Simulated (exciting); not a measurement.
**HgSe: density, localisation and related maps**

```cif
data_structure
_symmetry_space_group_name_H-M 'P 1'
_symmetry_Int_Tables_number 1
_cell_length_a 5.8092
_cell_length_b 5.8092
_cell_length_c 5.8092
_cell_angle_alpha 90.000
_cell_angle_beta 90.000
_cell_angle_gamma 90.000
_cell_volume 196.04
loop_
_atom_site_label
_atom_site_type_symbol
_atom_site_fract_x
_atom_site_fract_y
_atom_site_fract_z
_atom_site_occupancy
Hg1 Hg 0.00000 0.00000 0.00000 1
Hg2 Hg 0.50000 0.50000 0.00000 1
Hg3 Hg 0.50000 0.00000 0.50000 1
Hg4 Hg 0.00000 0.50000 0.50000 1
Se1 Se 0.50000 0.00000 0.00000 1
Se2 Se 0.00000 0.50000 0.00000 1
Se3 Se 0.00000 0.00000 0.50000 1
Se4 Se 0.50000 0.50000 0.50000 1
```

Space group Fm-3m; a structure from a database of computed crystals, not necessarily the ambient phase.

All numbers below come from Kohn-Sham DFT of a periodic cell, PBE, all-electron LAPW+lo, shipped species files (exciting sodium).

The calculation treats all electrons.

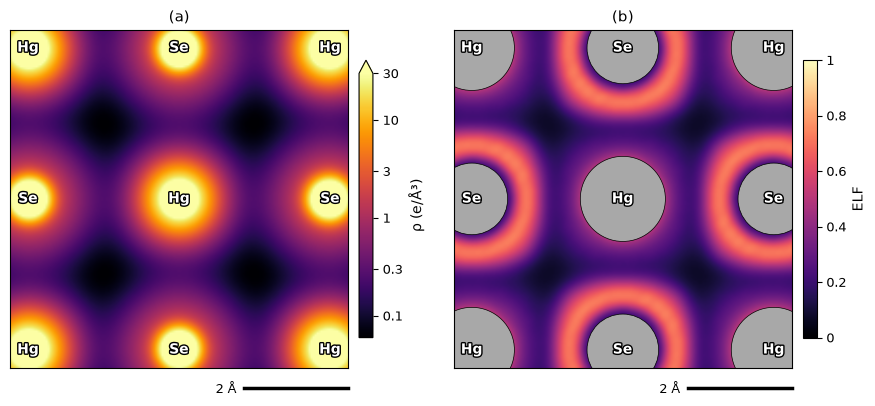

Figure 1. (a) electron density; (b) ELF on the (010) plane of the conventional cell. Grey discs cover the atomic cores in the ELF map.

### What do the fields say about this system?

The section cuts through Hg and Se sites.
Hg–Se (2.90 Å): ρ at the midpoint is about 0.26 e/Å³; the ELF peaks at about 0.70 in the valence shell of Se, 1.1 Å from its nucleus, and drops to about 0.20 between the two atoms.
Between the atoms the lowest density in this plane is 0.06 e/Å³.

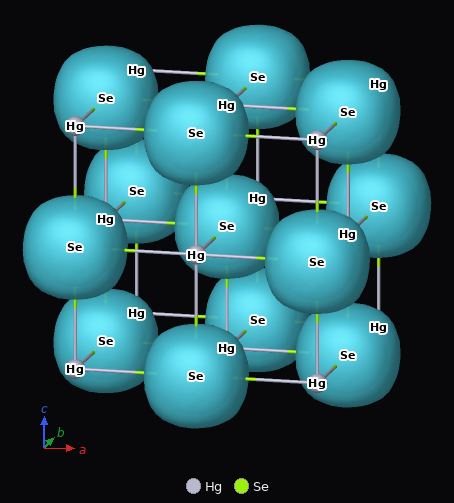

Figure 2. Isosurface of the ELF at 0.6 (cyan), seen slightly off an axis. Only the valence region is drawn (cores and ρ < 0.01 e/Å³ removed). Sticks mark near contacts.

### Identify the bonds, lone pairs and shells in this picture.

At this value the surface marks out four regions wrapped around Se (the valence shell of each), counted in one cell of 8 atoms. Any copies at cell faces, edges or corners count once.

Timing: the PBE single point behind this (2 atoms in its input) took 3.6 min of wall time on one thread of Arm Neoverse V2. The command was `OMP_NUM_THREADS=1 exciting_smp`. The host was shared with other jobs.
